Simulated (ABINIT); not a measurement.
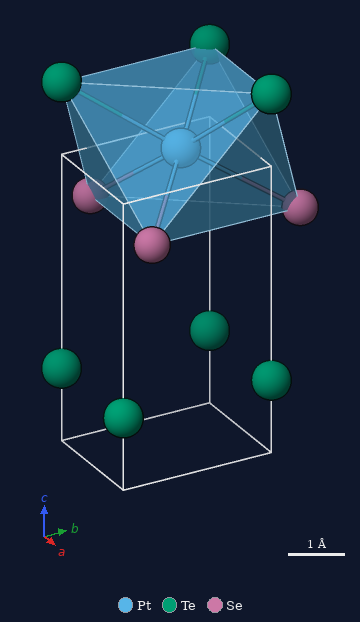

Fig. 1: The structure as given in the input (polyhedral view of the cell of the calculation, seen slightly off an axis; polyhedra are completed across the faces of the cell). An atom can appear more than once, as a periodic image.

**Run report: PtTeSe, geometry relaxation (part 1 of 4)**

- system: PtTeSe (3 atoms in the cell)
- method: Kohn-Sham DFT of a periodic cell, r2SCAN, JTH PAW PBE v2.0, no spin polarisation (ABINIT 10.8.3)

The structure derives from a Materials Project entry.

## Output
```
.Version 10.8.3 of ABINIT
 Symmetries : space group P3 m 1 (#156); Bravais hP (primitive hexag.)
================================================================================
 Values of the parameters that define the memory need of the present run
     intxc =       0    ionmov =      22      iscf =      17    lmnmax =      18
     lnmax =       6     mgfft =      45  mpssoang =       3    mqgrid =    3026
     natom =       3  nloc_mem =       2    nspden =       1   nspinor =       1
    nsppol =       1      nsym =       6    n1xccc =       1    ntypat =       3
    occopt =       3   xclevel =       2
       mpw =        2380          nfft =       46080          nkpt =           8
 PAW method is used; the additional fine FFT grid is defined by:
   mgfftf=        64    nfftf =    147456
================================================================================
================================================================================

--------------------------------------------------------------------------------
------------- Echo of variables that govern the present computation ------------
--------------------------------------------------------------------------------
 -outvars: echo values of preprocessed input variables --------
            acell      7.3844211907E+00  7.3844211907E+00  1.0095700218E+01 Bohr
              amu      1.95080000E+02  1.27600000E+02  7.89600000E+01
          chkprim           0
      chksymtnons           0
          dilatmx      1.08000000E+00
             ecut      1.90000000E+01 Hartree
           ecutsm      5.00000000E-01 Hartree
           ionmov          22
              ixc     -497498
         kptrlatt        4    0    0      0    4    0      0    0    2
          kptrlen      2.01914004E+01
            natom           3
            nband          15
            ngfft          32      32      45
          ngfftdg          48      48      64
             nkpt           8
            nstep         100
             nsym           6
            ntime          60
           ntypat           3
           occopt           3
          optcell           2
        pawecutdg      3.80000000E+01 Hartree
          pawovlp     -1.0000000000E+00
         pawxcdev           0
           prtden           0
        prtebands           0
           prteig           0
          prtkden           1
            prtwf           0
            rprim      1.0000000000E+00  0.0000000000E+00  0.0000000000E+00
                      -5.0000000000E-01  8.6602540380E-01  0.0000000000E+00
                       0.0000000000E+00  0.0000000000E+00  1.0000000000E+00
          spgroup         156
           tolmxf      5.00000000E-04
           tolsym      1.00000000E-06
           tolvrs      1.00000000E-07
           tsmear      1.83746611E-03 Hartree
            typat      1  2  3
          usekden           1
           useylm           1
           xangst     -1.9538363500E-10  2.2560928296E+00  5.3022697612E+00
                      -1.9538338653E-10  1.1280465081E-10  1.3495722709E+00
                       1.9538337034E+00  1.1280464149E+00  4.0329815855E+00
            xcart     -3.6922155964E-10  4.2633975626E+00  1.0019837694E+01
                      -3.6922109009E-10  2.1316989576E-10  2.5503219791E+00
                       3.6922105950E+00  2.1316987814E+00  7.6212306675E+00
             xred      3.3333333330E-01  6.6666666670E-01  9.9248566000E-01
                      -3.3333336091E-11  3.3333336091E-11  2.5261467000E-01
                       6.6666666663E-01  3.3333333337E-01  7.5489867000E-01
            znucl       78.00000   52.00000   34.00000

================================================================================

 chkinp: Checking input parameters for consistency.

================================================================================
== DATASET  1 ==================================================================

--- !DatasetInfo
iteration_state: {dtset: 1, }
dimensions: {natom: 3, nkpt: 8, mband: 15, nsppol: 1, nspinor: 1, nspden: 1, mpw: 2380, }
cutoff_energies: {ecut:  19.0, pawecutdg:  38.0, }
electrons: {nelect:   2.20000000E+01, charge:   0.00000000E+00, occopt:   3.00000000E+00, tsmear:   1.83746611E-03, }
meta: {optdriver: 0, ionmov: 22, optcell: 2, iscf: 17, paral_kgb: 0, }
...

 Real(R)+Recip(G) space primitive vectors, cartesian coordinates (Bohr,Bohr^-1):
 R(1)=  7.3844212  0.0000000  0.0000000  G(1)=  0.1354202  0.0781849  0.0000000
 R(2)= -3.6922106  6.3950963  0.0000000  G(2)=  0.0000000  0.1563698  0.0000000
 R(3)=  0.0000000  0.0000000 10.0957002  G(3)=  0.0000000  0.0000000  0.0990521
 Unit cell volume ucvol=  4.7676020E+02 bohr^3
 Angles (23,13,12)=  9.00000000E+01  9.00000000E+01  1.20000000E+02 degrees

 Coarse grid specifications (used for wave-functions):

 getcut: wavevector=  0.0000  0.0000  0.0000  ngfft=  32  32  45
         ecut(hartree)=     22.162   => boxcut(ratio)=   2.04488

 Fine grid specifications (used for densities):

 getcut: wavevector=  0.0000  0.0000  0.0000  ngfft=  48  48  64
         ecut(hartree)=     44.323   => boxcut(ratio)=   2.11526

--- Pseudopotential description ------------------------------------------------
- pspini: atom type   1  psp file is ./Pt.GGA_PBE-JTH.xml
 Pseudopotential format is: paw10
 basis_size (lnmax)=  6 (lmn_size= 18), orbitals=   0   0   1   1   2   2
 Spheres core radius: rc_sph= 2.51621648
 Shapefunction is SIN type: shapef(r)=[sin(pi*r/rshp)/(pi*r/rshp)]**2
 Radius for shape functions =  2.25451594
 Compensation charge density is not taken into account in XC energy/potential

- pspini: atom type   2  psp file is ./Te.GGA_PBE-JTH.xml
 Pseudopotential format is: paw10
 basis_size (lnmax)=  4 (lmn_size=  8), orbitals=   0   0   1   1
 Spheres core radius: rc_sph= 2.31107438
 Shapefunction is SIN type: shapef(r)=[sin(pi*r/rshp)/(pi*r/rshp)]**2
 Radius for shape functions =  2.10488624
 Compensation charge density is not taken into account in XC energy/potential

- pspini: atom type   3  psp file is ./Se.GGA_PBE-JTH.xml
 Pseudopotential format is: paw10
 basis_size (lnmax)=  4 (lmn_size=  8), orbitals=   0   0   1   1
 Spheres core radius: rc_sph= 2.21132333
 Shapefunction is BESSEL type: shapef(r,l)=aa(1,l)*jl(q(1,l)*r)+aa(2,l)*jl(q(2,l)*r)
 Radius for shape functions =  2.00656599
 Compensation charge density is not taken into account in XC energy/potential

   3.81153941E+03                                ecore*ucvol(ha*bohr**3)
--------------------------------------------------------------------------------

================================================================================

=== [ionmov=22] Limited-memory Broyden-Fletcher-Goldfarb-Shanno method
================================================================================

--- Iteration: ( 1/60) Internal Cycle: (1/1)
--------------------------------------------------------------------------------

---SELF-CONSISTENT-FIELD CONVERGENCE--------------------------------------------

--- !BeginCycle
iteration_state: {dtset: 1, itime: 1, icycle: 1, }
solver: {iscf: 17, nstep: 100, nline: 4, wfoptalg: 10, }
tolerances: {tolvrs: 1.00E-07, }
...

     iter   Etot(hartree)      deltaE(h)  residm     nres2
 ETOT  1   36.377818381544     3.638E+01 8.546E-02 1.436E+01
 ETOT  2   36.403345669201     2.553E-02 1.496E-02 1.193E+01
 ETOT  3   36.467778087191     6.443E-02 3.539E-03 1.023E+00
 ETOT  4   36.453368016889    -1.441E-02 5.767E-04 2.338E-01
 ETOT  5   36.452596609018    -7.714E-04 4.688E-04 1.314E-02
 ETOT  6   36.452529720691    -6.689E-05 5.951E-05 3.544E-03
 ETOT  7   36.452520350247    -9.370E-06 8.451E-05 1.101E-03
 ETOT  8   36.452518113281    -2.237E-06 1.030E-04 1.753E-04
 ETOT  9   36.452517231057    -8.822E-07 5.329E-04 2.984E-05
 ETOT 10   36.452517072621    -1.584E-07 1.026E-03 2.352E-06
 ETOT 11   36.452517042935    -2.969E-08 2.808E-03 2.413E-07
 ETOT 12   36.452517038420    -4.515E-09 2.111E-03 1.123E-07
 ETOT 13   36.452517038003    -4.177E-10 1.674E-03 1.698E-08

 At SCF step   13       nres2   =  1.70E-08 < tolvrs=  1.00E-07 =>converged.

Result for kinetic energy density :

--------------------------------------------------------------------------------
 Total kinetic energy density [Ha/Bohr^3]
)     Maximum=    3.4553E-01  at reduced coord.    0.2708    0.7292    0.0469
)     Minimum=    1.3075E-03  at reduced coord.    0.3333    0.6667    0.5156
   Integrated=    1.3820E+01
--------------------------------------------------------------------------------

 Cartesian components of stress tensor (hartree/bohr^3)
  sigma(1 1)= -3.29200929E-05  sigma(3 2)=  0.00000000E+00
  sigma(2 2)= -3.29200935E-05  sigma(3 1)=  0.00000000E+00
  sigma(3 3)= -1.92575408E-05  sigma(2 1)=  0.00000000E+00

--- !ResultsGS
iteration_state: {dtset: 1, itime: 1, icycle: 1, }
comment   : Summary of ground state results
lattice_vectors:
- [  7.3844212,   0.0000000,   0.0000000, ]
- [ -3.6922106,   6.3950963,   0.0000000, ]
- [  0.0000000,   0.0000000,  10.0957002, ]
lattice_lengths: [   7.38442,    7.38442,   10.09570, ]
lattice_angles: [ 90.000,  90.000, 120.000, ] # degrees, (23, 13, 12)
lattice_volume:   4.7676020E+02
convergence: {deltae: -4.177E-10, res2:  1.698E-08, residm:  1.674E-03, diffor: null, }
etotal    :   3.64525170E+01
entropy   :   0.00000000E+00
fermie    :  -2.70292193E-02
cartesian_stress_tensor: # hartree/bohr^3
- [ -3.29200929E-05,   0.00000000E+00,   0.00000000E+00, ]
- [  0.00000000E+00,  -3.29200935E-05,   0.00000000E+00, ]
- [  0.00000000E+00,   0.00000000E+00,  -1.92575408E-05, ]
pressure_GPa:   8.3455E-01
xred      :
- [  3.3333E-01,   6.6667E-01,   9.9249E-01, Pt]
- [ -3.3333E-11,   3.3333E-11,   2.5261E-01, Te]
- [  6.6667E-01,   3.3333E-01,   7.5490E-01, Se]
cartesian_forces: # hartree/bohr
- [ -0.00000000E+00,  -0.00000000E+00,  -3.49495749E-03, ]
- [ -0.00000000E+00,  -0.00000000E+00,   4.67469366E-03, ]
- [ -0.00000000E+00,  -0.00000000E+00,  -1.17973616E-03, ]
force_length_stats: {min:   1.17973616E-03, max:   4.67469366E-03, mean:   3.11646244E-03, }
...

 Integrated electronic density in atomic spheres:
 ------------------------------------------------
 Atom  Sphere_radius  Integrated_density
    1        2.51622          8.65791077
    2        2.31107          3.09486284
    3        2.21132          3.89993372

---OUTPUT-----------------------------------------------------------------------

 Cartesian coordinates (xcart) [bohr]
 -3.69221559641286E-10  4.26339756257550E+00  1.00198376943058E+01
 -3.69221090086696E-10  2.13169895755871E-10  2.55032197906075E+00
  3.69221059500286E+00  2.13169878139433E+00  7.62123066750133E+00
 Reduced coordinates (xred)
  3.33333333300000E-01  6.66666666700000E-01  9.92485660000000E-01
 -3.33333360913457E-11  3.33333360913457E-11  2.52614670000000E-01
  6.66666666633333E-01  3.33333333366667E-01  7.54898670000000E-01
 Cartesian forces (fcart) [Ha/bohr]; max,rms= 4.67469E-03 1.98492E-03 (free atoms)
 -0.00000000000000E+00 -0.00000000000000E+00 -3.49495749275906E-03
 -0.00000000000000E+00 -0.00000000000000E+00  4.67469365722036E-03
 -0.00000000000000E+00 -0.00000000000000E+00 -1.17973616446130E-03
 Gradient of E wrt nuclear positions in reduced coordinates (gred)
  0.00000000000000E+00 -0.00000000000000E+00  3.52840431225411E-02
 -0.00000000000000E+00 -0.00000000000000E+00 -4.71943057756106E-02
  0.00000000000000E+00 -0.00000000000000E+00  1.19102626530695E-02
 Scale of Primitive Cell (acell) [bohr]
  7.38442119074416E+00  7.38442119074416E+00  1.00957002182840E+01
 Real space primitive translations (rprimd) [bohr]
  7.38442119074416E+00  0.00000000000000E+00  0.00000000000000E+00
 -3.69221059537208E+00  6.39509634354349E+00  0.00000000000000E+00
  0.00000000000000E+00  0.00000000000000E+00  1.00957002182840E+01
 Unitary Cell Volume (ucvol) [Bohr^3]=  4.76760204799695E+02
 Angles (23,13,12)= [degrees]
  9.00000000000000E+01  9.00000000000000E+01  1.19999999999554E+02
 Lengths [Bohr]
  7.38442119074416E+00  7.38442119084368E+00  1.00957002182840E+01
 Stress tensor in cartesian coordinates (strten) [Ha/bohr^3]
 -3.29200928646696E-05  0.00000000000000E+00  0.00000000000000E+00
  0.00000000000000E+00 -3.29200934661121E-05  0.00000000000000E+00
  0.00000000000000E+00  0.00000000000000E+00 -1.92575408361172E-05
 Total energy (etotal) [Ha]=  3.64525170380025E+01

--- Iteration: ( 2/60) Internal Cycle: (1/1)
--------------------------------------------------------------------------------

---SELF-CONSISTENT-FIELD CONVERGENCE--------------------------------------------

--- !BeginCycle
iteration_state: {dtset: 1, itime: 2, icycle: 1, }
solver: {iscf: 17, nstep: 100, nline: 4, wfoptalg: 10, }
tolerances: {tolvrs: 1.00E-07, }
...

     iter   Etot(hartree)      deltaE(h)  residm     nres2
 ETOT  1   36.452388551632     3.645E+01 4.553E-04 1.618E-02
 ETOT  2   36.452424975443     3.642E-05 9.241E-05 1.162E-02
 ETOT  3   36.452473647629     4.867E-05 3.768E-05 6.951E-04
 ETOT  4   36.452464475617    -9.172E-06 2.050E-05 2.482E-04
 ETOT  5   36.452463813500    -6.621E-07 6.815E-06 1.035E-04
 ETOT  6   36.452463309591    -5.039E-07 3.795E-06 1.619E-05
 ETOT  7   36.452463263485    -4.611E-08 1.586E-06 1.627E-06
 ETOT  8   36.452463252714    -1.077E-08 1.729E-06 7.129E-07
 ETOT  9   36.452463251404    -1.310E-09 1.787E-06 8.013E-08

 At SCF step    9       nres2   =  8.01E-08 < tolvrs=  1.00E-07 =>converged.

Result for kinetic energy density :

--------------------------------------------------------------------------------
 Total kinetic energy density [Ha/Bohr^3]
)     Maximum=    3.4557E-01  at reduced coord.    0.2708    0.7292    0.0469
)     Minimum=    1.3019E-03  at reduced coord.    0.3333    0.6667    0.5156
   Integrated=    1.3817E+01
--------------------------------------------------------------------------------

 Cartesian components of stress tensor (hartree/bohr^3)
  sigma(1 1)= -1.85459675E-05  sigma(3 2)=  0.00000000E+00
  sigma(2 2)= -1.85459681E-05  sigma(3 1)=  0.00000000E+00
  sigma(3 3)= -8.16138156E-06  sigma(2 1)=  0.00000000E+00
```

Time and hardware: the r2SCAN cell relaxation behind this (3 atoms in its input) took 5.8 min (wall time) on one thread of Arm Neoverse V1. Command: `abinit run.abi > log 2>&1`. The host was shared, so the time is rough.
